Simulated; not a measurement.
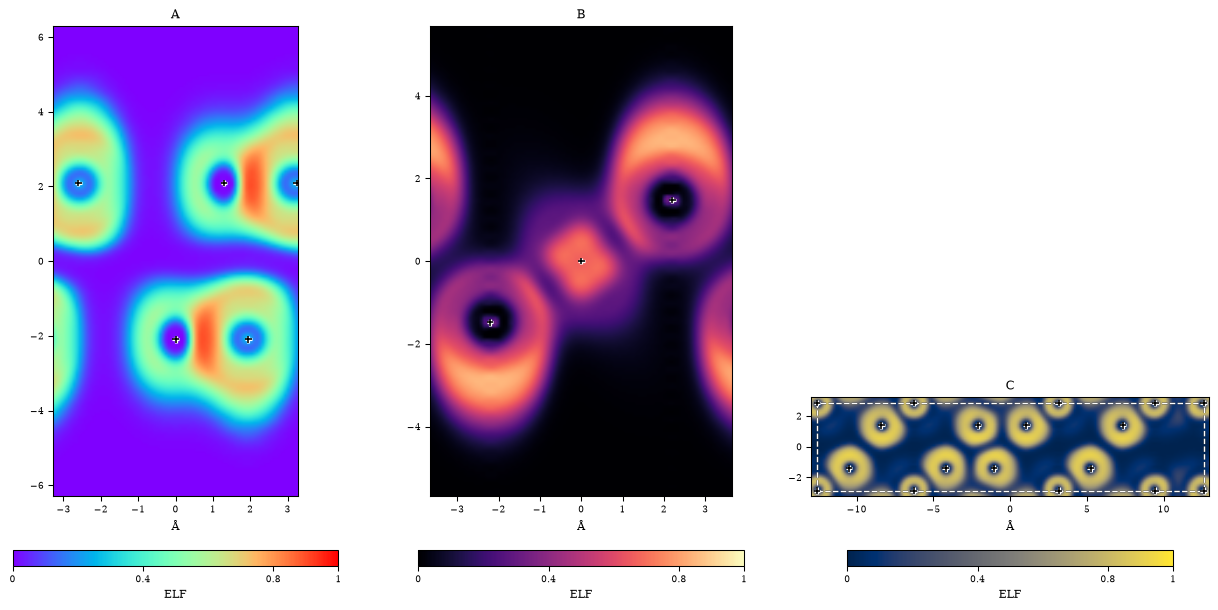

The electron localisation function of 3 systems, each on a plane through atoms (crosses mark nuclei in the plane).

Computed with an electronic-structure code, DFT PBE+D3(BJ), scalar-relativistic, plane waves, PAW.

System 1: ZrS2, the (010) plane of the conventional cell. Space group C2/m; not relaxed (largest force 0.6 eV/Å).

```
Zr S
1.0
    21.81296   12.59372    0.00000
     1.81775   -3.14843    0.00000
     0.00000    0.00000   -5.72206
Zr S
8 16
Direct
  0.56250 0.00000 0.00000
  0.06250 0.50000 0.00000
  0.18750 0.00000 0.00000
  0.68750 0.50000 0.00000
  0.81250 0.00000 0.00000
  0.31250 0.50000 0.00000
  0.43750 0.00000 0.00000
  0.93750 0.50000 0.00000
  0.97917 0.00000 0.74478
  0.47917 0.50000 0.74478
  0.10417 0.00000 0.74478
  0.60417 0.50000 0.74478
  0.72917 0.00000 0.74478
  0.22917 0.50000 0.74478
  0.35417 0.00000 0.74478
  0.85417 0.50000 0.74478
  0.02083 0.00000 0.25522
  0.52083 0.50000 0.25522
  0.64583 0.00000 0.25522
  0.14583 0.50000 0.25522
  0.27083 0.00000 0.25522
  0.77083 0.50000 0.25522
  0.89583 0.00000 0.25522
  0.39583 0.50000 0.25522
```

System 2: BAs (slab), the (110) plane of the calculation cell, a cut from vacuum to vacuum. 

```yaml
crystal:
  lattice:
    - [3.37526, 0.00000, 0.00000]
    - [-1.68763, 2.92306, 0.00000]
    - [0.00000, 0.00000, 17.50000]
  atoms:
    - { symbol: B, position: [0.33333, 0.66667, 0.25714] }
    - { symbol: As, position: [0.66667, 0.33333, 0.25714] }
    - { symbol: B, position: [0.55556, 0.44444, 0.49600] }
    - { symbol: As, position: [0.88889, 0.11111, 0.49600] }
```

System 3: Te2Pt (slab), the (110) plane of the calculation cell, a cut from vacuum to vacuum. 

Question: Which map belongs to which system?

Answer: Panel A is system 2, BAs: the plane holds B and As. B–As (1.95 Å): the ELF peaks at about 0.90 between the atoms; a covalent bond. Panel B is system 3, Te2Pt: the plane holds Pt and Te. Te–Pt (2.65 Å): the ELF is about 0.55 at the midpoint. Panel C is system 1, ZrS2: the plane holds Zr and S. Zr–S (2.56 Å): the ELF peaks at about 0.85 in the valence shell of S, 0.8 Å from its nucleus, and is about 0.40 at the midpoint.

Timing: 3 timed runs behind this (PBE+D3(BJ) single point; inputs of 3 to 12 atoms) needed 3.1 to 25 s of wall time each, on 1 to 4 threads of Arm Neoverse V1 or Arm Neoverse V2. Launch command of the longest: `dft run input.yaml --threads 2 --pin off --max-ram 4096MiB --backend cpu --events-out ev --progress --plain --runs-dir out`. The hosts were shared, and the program was a development build.
